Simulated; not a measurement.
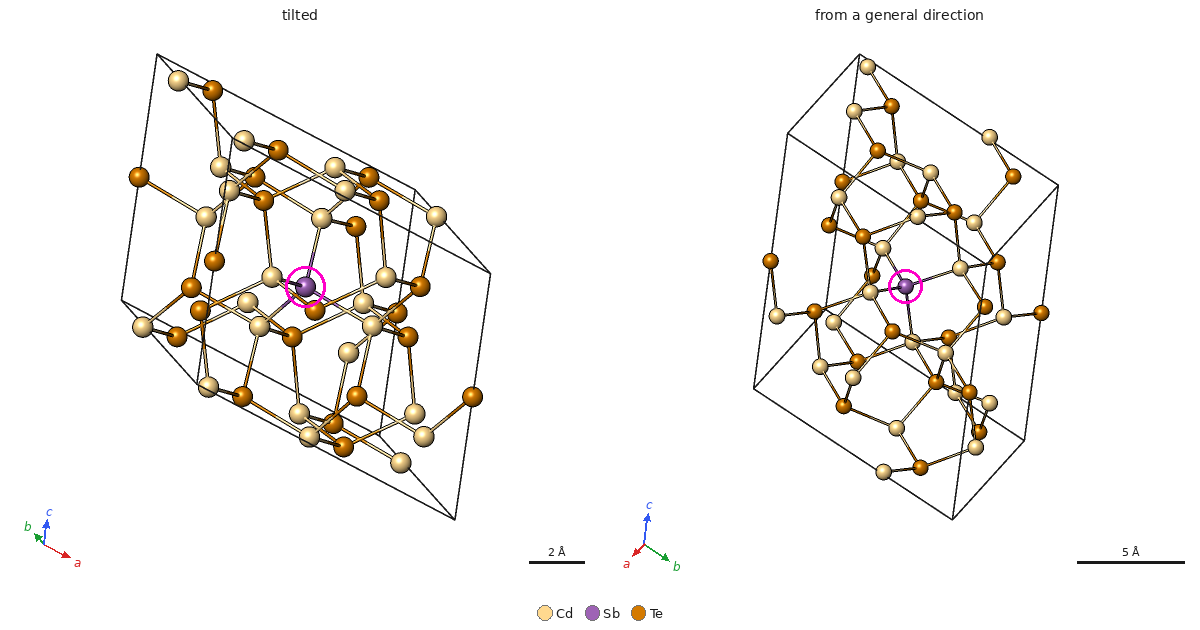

Ball-and-stick drawing of the structure, looking slightly off an axis and from a general direction. One supercell is framed, with atoms on its boundary repeated. The host is CdTe, in a cell of 32 sites, and the cell carries a charge of +1. A ring marks the defect's site.

Identify the point defect.

Answer. Antimony on a tellurium site (a substitutional impurity). It is bonded to four Cd in a tetrahedral arrangement at about 2.8 Å.

The atoms were relaxed in the host's cell with the program, DFT PBE, scalar-relativistic, plane waves, PAW.

The PBE relaxation behind this took 5.5 min of wall time on 4 threads of Intel Xeon at 2.5 GHz (Skylake/Cascade Lake). Shared machine; development build.
